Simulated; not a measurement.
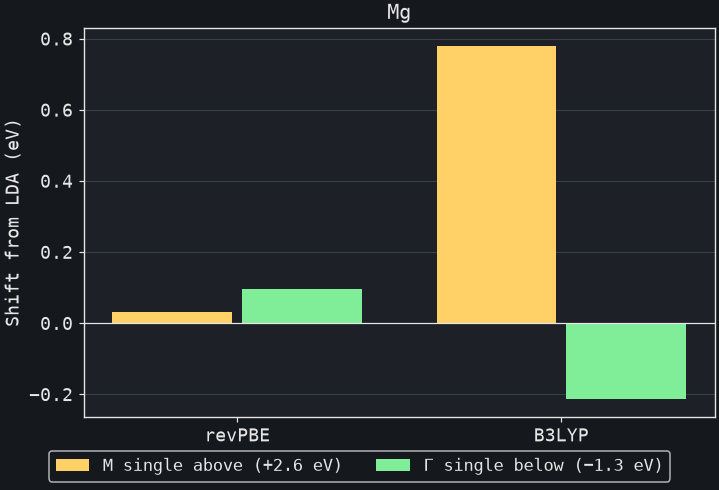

Levels near the Fermi level of hcp Mg, space group P6_3/mmc, 2 atoms in the cell (a = 3.209 Å, c = 5.210 Å (hexagonal axes)), a metal, by three methods on one cell, as shifts from LDA. Each level is counted from the Fermi level of its run and named by k point, degeneracy (spin aside) and side; the legend gives its LDA energy.

Which method departs most from LDA, and how?

Answer. B3LYP: it moves M single above by +0.78 eV and Γ single below by −0.21 eV. Exact exchange pushes filled levels down from the Fermi level and so widens the occupied bands. At these levels the other method stays within 0.10 eV of LDA.

| method | M single above (eV) | Γ single below (eV) |
| --- | --- | --- |
| LDA | 2.61 | −1.31 |
| revPBE | 2.64 | −1.21 |
| B3LYP | 3.39 | −1.52 |

Settings. LDA: JTH PAW LDA, 10×10×5 k mesh, 870 eV cutoff, Fermi-Dirac smearing of 0.05 eV. revPBE: revPBE with D3(BJ) dispersion, JTH PAW LDA, 10×10×5 k mesh, 870 eV cutoff, Gaussian smearing of 0.01 eV. B3LYP: B3LYP with D4 dispersion, JTH PAW LDA, 6×6×4 k mesh, 870 eV cutoff, cold smearing of 0.15 eV. No run carries moments or holds spin-orbit coupling.

B3LYP: the k mesh is coarse, so the values aren't converged, least of all with exact exchange. B3LYP: unscreened exact exchange wrongly thins out the states at the Fermi level of a metal. The meshes or smearings differ, which moves the Fermi levels by some hundredths of an eV or more.

Time and hardware: 3 timed runs behind this (inputs of 2 atoms) took 3.6 to 58 s of wall time each, on 1 to 2 threads of Arm Neoverse V1 or Arm Neoverse V2. Of these: LDA band structure, 3.6 s on 2 threads; revPBE+D3(BJ) single point, 3.7 s on one thread. This isn't a like-for-like benchmark. The hosts were shared with other jobs. The program was a development build.
